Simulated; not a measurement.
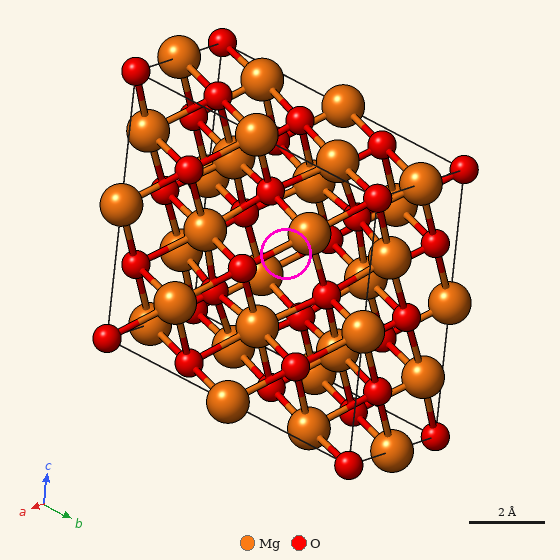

The crystal in a ball-and-stick representation, seen slightly off an axis. The edges of the supercell are marked. The host is MgO, in a cell of 32 sites, and the cell carries a charge of -2. A ring marks the defect's site.

Question: Identify the point defect.

Answer: A magnesium vacancy. Around the empty site lie six O at about 2.2 Å.

Level of theory and settings: unnamed code, DFT PBE, scalar-relativistic, plane waves, PAW, an energy cutoff of 420 eV, a 2×2×2 grid in reciprocal space, Gaussian smearing of 0.01 eV, collinear spins.

Question: Does the calculation give a net moment?

Answer: No net moment.

The atoms were relaxed in the host's cell with DFT PBE, scalar-relativistic, plane waves, PAW.

Run time: the PBE relaxation behind this (31 atoms in its input) took 18 s on 4 threads of Arm Neoverse V1, with a peak memory of 1.1 GiB. The machine was shared, and the program was a development build.
